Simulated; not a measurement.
# Single-point calculation, with input and output: GaSb (part 1 of 2)

GaSb (slab, 16 atoms in the cell), computed with DFT PBE+D3(BJ), scalar-relativistic, plane waves, PAW, no spin polarisation.

The structure derives from an entry of the Crystallography Open Database. It belongs to a series of runs on one base structure; here: the slab at its places in the relaxed adsorbed structure. Figures and captions count atoms from 1; the log counts them from 0 in places.

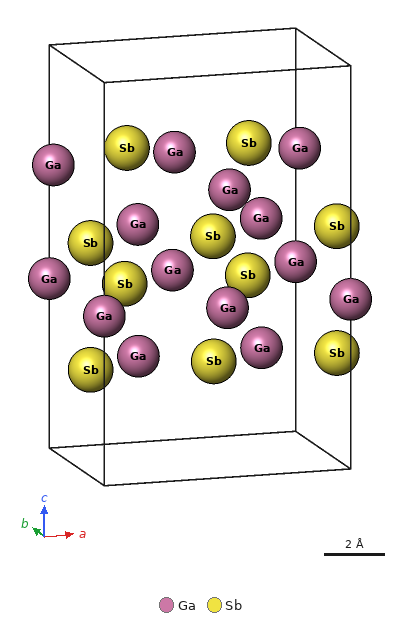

Figure 1. The structure (spheres-only view of the cell of the calculation, with the vacuum cut short, seen slightly off an axis).

### Key numbers

```csv
quantity,value
outcome,converged
electrons treated,224
free energy,−82141.8434 eV
"work function, top face",4.29 eV
"work function, bottom face",4.37 eV
Fermi energy,−0.613 eV
gap on the k-point mesh,0.31 eV
work function (upper face),4.29 eV
largest force (length of the vector),1.132 eV/Å
hardware,"4 threads of Intel Xeon (Granite Rapids), 192 GiB of memory available, shared host"
wall time,17 s (CPU time 52 s)
peak memory,3.2 GiB
```

### The input
```yaml
crystal:
  lattice:
    - [8.6680824697, 0.0, 0.0]
    - [0.0, 6.1292598942, 0.0]
    - [0.0, 0.0, 27.9539618523]
  atoms:
    - { symbol: Ga, position: [0.25, 0.5, 0.2861848365] }
    - { symbol: Ga, position: [0.75, 0.5, 0.2861848365] }
    - { symbol: Sb, position: [0.5, 0.25, 0.2861848365] }
    - { symbol: Sb, position: [0.0, 0.25, 0.2861848365] }
    - { symbol: Ga, position: [0.5, 0.0, 0.3637058915] }
    - { symbol: Ga, position: [0.0, 0.0, 0.3637058915] }
    - { symbol: Sb, position: [0.75, 0.75, 0.3637058915] }
    - { symbol: Sb, position: [0.25, 0.75, 0.3637058915] }
    - { symbol: Ga, position: [0.7494851031, 0.5045618864, 0.4451564794] }
    - { symbol: Ga, position: [0.2506368094, 0.5128001424, 0.4476070339] }
    - { symbol: Sb, position: [0.0010101503, 0.2567638099, 0.4418047764] }
    - { symbol: Sb, position: [0.4985628945, 0.2581039318, 0.4396551284] }
    - { symbol: Ga, position: [0.0034110862, -0.0582769651, 0.505981128] }
    - { symbol: Ga, position: [0.5020906883, -0.027451136, 0.5100533362] }
    - { symbol: Sb, position: [0.2549210558, 0.730176666, 0.5314992223] }
    - { symbol: Sb, position: [0.7482853033, 0.7241410868, 0.5277122208] }
basis:
  ecutwfc: 420
kpoints:
  mp_grid: { grid: [2, 3, 1] }
hamiltonian:
  xc: pbe
  dispersion: d3bj
scf:
  occupations: { method: gaussian, width: 0.1 }
output:
  forces: true
  eigenvalues: true
  write_density: true
  volumetric_format: npy
efield:
  axis: 3
  dipole_correction: true
  ramp_width: 0.04
```

Launch command:
```bash
dft run input.yaml --threads 4 --pin off --max-ram 10240MiB --backend cpu --events-out ev --progress --plain --runs-dir out
```

### The program's output
```
Engine: dft, x86_64-unknown-linux-gnu
Pseudopotentials: kind: paw
Pseudopotential: Ga, paw, valence charge 13, recommended cutoff 420 eV (normal), Ga.paw
Pseudopotential: Sb, paw, valence charge 15, recommended cutoff 420 eV (normal), Sb.paw
Functional definition: PBE
  parameter kappa = 0.804
  parameter beta = 0.06672455060314922
  exchange = pbe_x(kappa = kappa, mu = beta*pi^2/3)
  correlation = pbe_c(beta = beta)
Crystal: 16 atoms, lattice volume = 1485.164 Å³
Basis set: ecut = 420 eV, 29017 PW (Γ), exchange–correlation on 120×90×384 points (8 copies of the dense FFT grid, shifted against one another)
Bands: 135, of which v1, the nominal top of the filled ones, is band 112 counted from 1 (111 counted from 0)
Symmetry: 1 space group operations
Space group: P1 (ITA 1), of the structure as read, at distance tolerance 1.1e-4 Å
k-points: 4 of 6 (time reversal used)
Non-local potential: Ga, projectors of the file, l = 0: 2, l = 1: 2, l = 2: 3, l = 3: 1
Non-local potential: Sb, projectors of the file, l = 0: 2, l = 1: 2, l = 2: 2, l = 3: 2
PAW form: soft (Blöchl's): semilocal exchange-correlation on the pseudo side does not see the compensation charge
PAW one-centre angular grid: Ga, 590 points (default); XC on 64 Gauss nodes
PAW one-centre angular grid: Sb, 590 points (default); XC on 64 Gauss nodes
Initial density: superposition of atomic densities (neutral atoms: chi_scale 0, normalization atom), corrected by the library's trained network
Initial wavefunctions: pseudopotential atomic-orbital guess
Functional: x = pbe(κ = 0.804, μ = 0.2195149727645171), c = pbe(β = 0.06672455060314922)
SCF iter   1: F=—  HF=-82141.883487 eV  |F-HF|=—  |Δ(HF+E_count)|=         —  Δρ=1.77e-3  dr2=2.45e-1  ethr=1.77e-3  p=0.051 e·Å  D=6.21e-3 V/Å  ΔV_dip=-0.17 eV  dr2_dipole=4.40e-2  V_vac-E_F(+/−)=4.31/4.49 eV  ⟨swp⟩=7.0  Hψ=2149  notcnv=0  defer=8
efield: sawtooth ramp at fractional position 0.8888 (placed from the atoms, in the widest stretch of the axis that holds none; the zero of the levels goes with the place), width 0.0400; the density the first Hamiltonian is built on has a dipole p = 0.051 e·Å; the dipole correction subtracts the counter field D = 6.21e-3 V/Å, which shifts the + side's vacuum level by -0.17 eV against the − side's; the planar-averaged density in the ramp window peaks in size at 3.4e-6 e/Å³
preconditioner: auto → Resta (q_TF=auto, 1.991 Å⁻¹)  ε∞=1.8  [insulator: Δε(μ)=0.392 eV  Ē_g=13.239 eV  σ=0.100 eV  W_gap=0.99  n_scr=194 (ndim 8)  ℏωp=11.6 eV  f_vac=0.645  D(μ)=0.13/eV (n_scr^D=0)  ε∞_Penn≈1.8  vacuum switching on, ρ_ref=1.3e-2 e/Å³]
SCF iter   2: F=—  HF=-82142.004866 eV  |F-HF|=—  |Δ(HF+E_count)|=   1.21e-1  Δρ=2.29e-3  dr2=2.43e0  ethr=1.09e-4  p=-0.197 e·Å  D=-2.41e-2 V/Å  ΔV_dip=0.67 eV  dr2_dipole=9.97e-1  V_vac-E_F(+/−)=4.83/4.16 eV  ⟨swp⟩=3.5  Hψ=1111  notcnv=0  defer=61
preconditioner: auto → LDOS  [insulator: Δε(μ)=0.112 eV  Ē_g=13.243 eV  σ=0.100 eV  W_gap=0.55  n_scr=194 (ndim 8)  ℏωp=11.6 eV  f_vac=0.645  D(μ)=4.30/eV (n_scr^D=6)  ε∞_Penn≈1.8  β→1.0]
SCF iter   3: F=—  HF=-82141.852867 eV  |F-HF|=—  |Δ(HF+E_count)|=   1.52e-1  Δρ=9.19e-4  dr2=8.62e-2  ethr=1.09e-4  p=0.066 e·Å  D=7.99e-3 V/Å  ΔV_dip=-0.22 eV  dr2_dipole=2.92e-2  V_vac-E_F(+/−)=4.21/4.44 eV  ⟨swp⟩=2.0  Hψ=590  notcnv=0  defer=61
SCF iter   4: F=—  HF=-82141.845383 eV  |F-HF|=—  |Δ(HF+E_count)|=   7.48e-3  Δρ=4.10e-4  dr2=1.47e-2  ethr=3.85e-5  p=0.039 e·Å  D=4.71e-3 V/Å  ΔV_dip=-0.13 eV  dr2_dipole=4.37e-3  V_vac-E_F(+/−)=4.25/4.39 eV  ⟨swp⟩=2.0  Hψ=867  notcnv=0  defer=46
SCF iter   5: F=—  HF=-82141.843537 eV  |F-HF|=—  |Δ(HF+E_count)|=   1.85e-3  Δρ=1.39e-4  dr2=1.22e-3  ethr=6.58e-6  p=0.028 e·Å  D=3.38e-3 V/Å  ΔV_dip=-0.09 eV  dr2_dipole=2.67e-4  V_vac-E_F(+/−)=4.28/4.38 eV  ⟨swp⟩=2.0  Hψ=759  notcnv=0  defer=46
SCF iter   6: F=—  HF=-82141.843376 eV  |F-HF|=—  |Δ(HF+E_count)|=   1.60e-4  Δρ=4.80e-5  dr2=6.01e-5  ethr=5.44e-7  p=0.026 e·Å  D=3.16e-3 V/Å  ΔV_dip=-0.09 eV  dr2_dipole=1.16e-5  V_vac-E_F(+/−)=4.29/4.37 eV  ⟨swp⟩=2.0  Hψ=762  notcnv=0  defer=46
SCF iter   7: F=—  HF=-82141.843371 eV  |F-HF|=—  |Δ(HF+E_count)|=   5.41e-6  Δρ=1.34e-5  dr2=3.54e-6  ethr=2.69e-8  p=0.025 e·Å  D=3.05e-3 V/Å  ΔV_dip=-0.09 eV  dr2_dipole=1.88e-9  V_vac-E_F(+/−)=4.29/4.37 eV  ⟨swp⟩=2.0  Hψ=806  notcnv=0  defer=46
SCF iter   8: F=—  HF=-82141.843375 eV  |F-HF|=—  |Δ(HF+E_count)|=   4.06e-6  Δρ=5.30e-6  dr2=8.65e-7  ethr=1.58e-9  p=0.025 e·Å  D=3.04e-3 V/Å  ΔV_dip=-0.08 eV  dr2_dipole=4.89e-8  V_vac-E_F(+/−)=4.29/4.37 eV  ⟨swp⟩=2.0  Hψ=922  notcnv=0  defer=46
SCF iter   9: F=—  HF=-82141.843376 eV  |F-HF|=—  |Δ(HF+E_count)|=   1.27e-6  Δρ=1.97e-6  dr2=1.50e-7  ethr=3.86e-10  p=0.025 e·Å  D=3.05e-3 V/Å  ΔV_dip=-0.09 eV  dr2_dipole=1.23e-8  V_vac-E_F(+/−)=4.29/4.37 eV  ⟨swp⟩=2.0  Hψ=922  notcnv=0  defer=46
SCF iter  10: F=-82141.843376 eV  HF=-82141.843376 eV  |F-HF|=2.65e-8  |Δ(HF+E_count)|=   1.11e-7  Δρ=7.24e-7  dr2=2.08e-8  ethr=4.46e-11  p=0.025 e·Å  D=3.04e-3 V/Å  ΔV_dip=-0.09 eV  dr2_dipole=1.13e-9  V_vac-E_F(+/−)=4.29/4.37 eV  ⟨swp⟩=17.2  Hψ=2648  notcnv=0
SCF 1 converged in 10 iterations: F = -82141.843376 eV  dr2 = 2.08e-8
  greatest PAW one-centre occupation: 0.996 electrons in one spin orbital (limit 2), on the Sb atom at site 14 (counted from 0), in its partial waves of l = 2
```

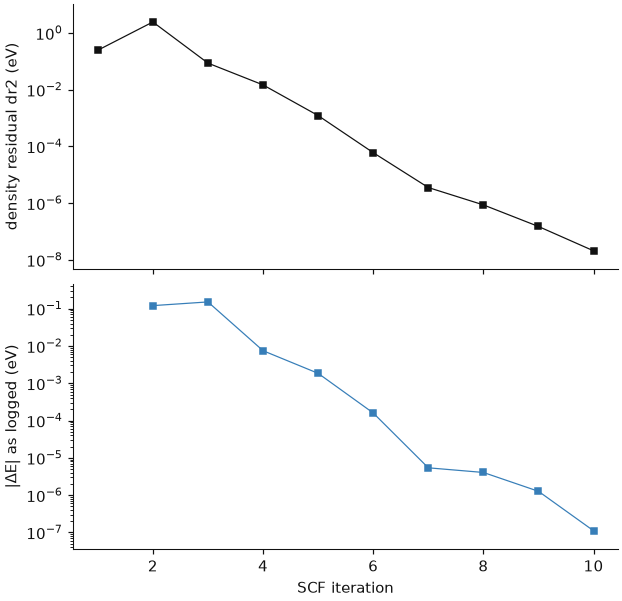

Figure 2. Convergence of the self-consistent field: density residual dr2 and size of the energy change against the SCF iteration. The residual comes down, with one marked jump up, by a factor of about 10, at step 2.

```
SCF converged after 10 iterations
Free energy (F): -82141.843376 eV
Harris-Foulkes:  -82141.843376 eV  (|F-HF|=2.65e-8)
Internal energy: -82141.840461 eV  (E = F + TS)
E sigma→0 (E₀):  -82141.841919 eV
Entropy (-TS):   -0.002915 eV (-0.182 meV/atom)
Fermi energy:    -0.612970 eV
Dipole field:    D = 0.003026 V/Å  (p = 0.024834 e·Å, saw-weighted, corrected)
Work function:   Φ+ = 4.2895 eV   Φ− = 4.3741 eV
Levels:          The Fermi level and band energies are counted from a zero that moves with the ramp; work functions are not
--- Per-component energies (eV) ---
  E_band       = -3927.809559
  E_kinetic    = 2573.179410
  E_local      = -223877.300112  (includes V_loc(G=0)·N_el)
  E_nonlocal   = 6288.853537
  E_hartree    = 109772.911075
  E_xc         = -1653.249974
  E_vxc        = -1223.210818  (∫ρ·V_xc dr)
  E_paw        = -52506.794515  (= ΣΔE_a)
  E_vpaw       = -7235.241796  (= ΣTr[D̂ρ^β])
  E_aug_tail   = -0.000944  (compensation charges beyond the density's cutoff)
  E_efield     = 0.000038  (sawtooth field / dipole correction)
  E_vefield    = 0.106842  (∫n·V_field dr)
  E_ewald      = 77264.313515
  E_disp       = -3.752491  (pairwise vdW)
  E_smearing   = -0.002915  (= −TS)
  E_closure    = 0.000000  (closes the sum)
  Σ components = -82141.843376   (vs F -82141.843376, Δ=0.00e0)
--- Forces (eV/Å), atoms counted from 1 ---
  atom   1  Ga    -0.01446167    -0.62439094     0.94448688
  atom   2  Ga     0.01554827    -0.61367440     0.93859434
  atom   3  Sb     0.00587087     0.02794751    -1.09440422
  atom   4  Sb    -0.00774161     0.03548752    -1.12494982
  atom   5  Ga    -0.02896623     0.11989483     0.15797071
  atom   6  Ga     0.03356886     0.28820470     0.30984879
  atom   7  Sb     0.01896727     0.37287987    -0.14641727
  atom   8  Sb    -0.01641422     0.32855417    -0.03719370
  atom   9  Ga    -0.02458505     0.06308765    -0.00972481
  atom  10  Ga    -0.00490218     0.04106788    -0.06568985
  atom  11  Sb     0.05207630     0.06858094     0.00985650
  atom  12  Sb    -0.01080861     0.17917783     0.25708981
  atom  13  Ga    -0.09666444    -0.06088917    -0.06013384
  atom  14  Ga    -0.01357475    -0.36419410    -0.28466340
  atom  15  Sb     0.04667776     0.04009497     0.03339216
  atom  16  Sb     0.04540957     0.09815189     0.17196458
  max |Σ_I F_I| component: 2.68e-5 eV/Å
--- Band table (eV) ---
  k-point 0: bands = ["-29.4594", "-29.4534", "-29.4496", "-29.4468", "-29.4360", "-29.4349", "-29.4340", "-29.4305", "-29.4297", "-29.4228", "-29.4210", "-29.4187", "-29.4109", "-29.4102", "-29.4079", "-29.4042", "-29.4039", "-29.3982", "-29.3870", "-29.3747", "-29.1390", "-29.1225", "-29.0900", "-29.0866", "-29.0821", "-29.0728", "-29.0653", "-29.0366", "-29.0281", "-29.0124", "-29.0100", "-29.0024", "-28.9942", "-28.9873", "-28.9193", "-28.8997", "-28.8933", "-28.8753", "-28.8741", "-28.8546", "-15.8166", "-15.8046", "-15.8016", "-15.7998", "-15.7900", "-15.7847", "-15.7682", "-15.7648", "-15.7635", "-15.7487", "-15.7384", "-15.7295", "-15.6973", "-15.6901", "-15.6894", "-15.6782", "-15.6771", "-15.6736", "-15.6730", "-15.6639", "-15.6604", "-15.6563", "-15.6523", "-15.6508", "-15.6464", "-15.6374", "-15.6344", "-15.6328", "-15.6221", "-15.6188", "-15.6175", "-15.6127", "-15.5929", "-15.5895", "-15.5807", "-15.5667", "-15.5607", "-15.5562", "-15.5390", "-15.5278", "-11.6776", "-10.8042", "-10.2718", "-10.1950", "-9.8653", "-9.5344", "-9.4934", "-9.3836", "-7.1353", "-6.9237", "-6.8545", "-6.3213", "-6.2809", "-6.2523", "-4.7419", "-3.7411", "-3.6955", "-3.4247", "-3.3898", "-3.1653", "-2.8993", "-2.8538", "-2.8290", "-2.6145", "-2.6054", "-2.1022", "-1.9283", "-1.8188", "-1.2751", "-1.2313", "-1.1876", "-0.7530", "-0.4095", "-0.2450", "0.1329", "0.6142", "0.6287", "0.7709", "1.0050", "1.1303", "1.4927", "1.5923", "1.6257", "1.6985", "2.0983", "2.1661", "2.5690", "2.6210", "2.9595", "3.1929", "3.4254", "3.4794", "3.5914", "3.6291", "3.8622"]
```
